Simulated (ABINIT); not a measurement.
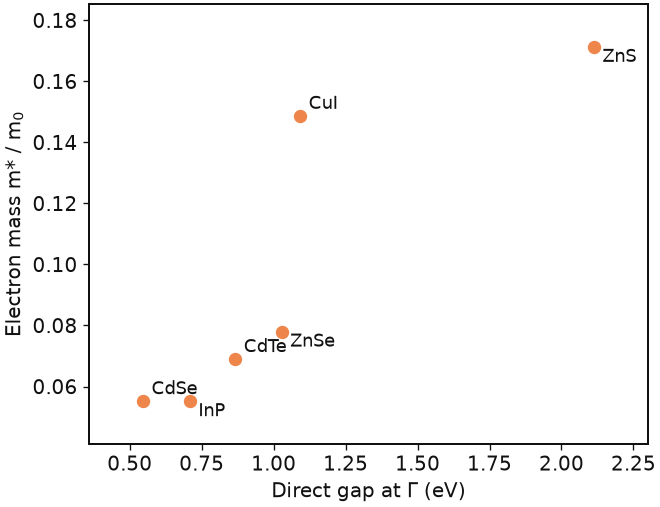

Electron mass at the conduction-band bottom at Γ (harmonic mean of the principal masses, from density-functional perturbation theory in ABINIT) against the direct gap on the same cell, functional and potentials, for zincblende compounds. No spin polarisation, no spin-orbit coupling; potentials: PseudoDojo NC SR LDA v0.4.1 standard, PseudoDojo NC SR PBE v0.4 stringent and PseudoDojo NC SR PBE v0.4.1 standard.

Q: How does the electron mass follow the gap?

A: The two-band k·p rule m0/m* = 1 + Ep/Eg turns each pair into an energy Ep: CdSe 9.3, InP 12.1, CdTe 11.7, ZnSe 12.2, CuI 6.3 and ZnS 10.2 eV, with a median of 11.0 eV. Ep varies from compound to compound, so the gap fixes the mass only roughly.

| compound | functional | a (Å) | gap at Γ (eV) | m*/m0 |
| --- | --- | --- | --- | --- |
| CdSe | PBE | 6.141 | 0.547 | 0.055 |
| InP | PBE | 5.861 | 0.710 | 0.055 |
| CdTe | PBE | 6.410 | 0.867 | 0.069 |
| ZnSe | LDA | 5.668 | 1.028 | 0.078 |
| CuI | PBE | 6.063 | 1.093 | 0.149 |
| ZnS | PBE | 5.404 | 2.113 | 0.171 |

This Ep is only what the two-band rule gives at this level of theory; tabulated Kane energies are larger. An understated gap makes such a mass too light. Spin-orbit coupling is left out, which matters for I, Te, In and Se. The usual form of CdSe is wurtzite, though both occur.

Timing: 12 timed runs behind this (inputs of 2 atoms) took 15 s to 5.7 min of wall time each (median 72 s), on 1 to 4 threads or MPI ranks of various Arm Neoverse and Intel Xeon processors. Among them: LDA single point, 15 s on 4 MPI ranks; PBE single point (5 runs), 22 s to 2 min each on 1 to 4 threads or MPI ranks. Launch command of the longest: `abinit run.abi > log 2>&1`. Each time covers all that its run computed. The hosts were shared with other jobs.
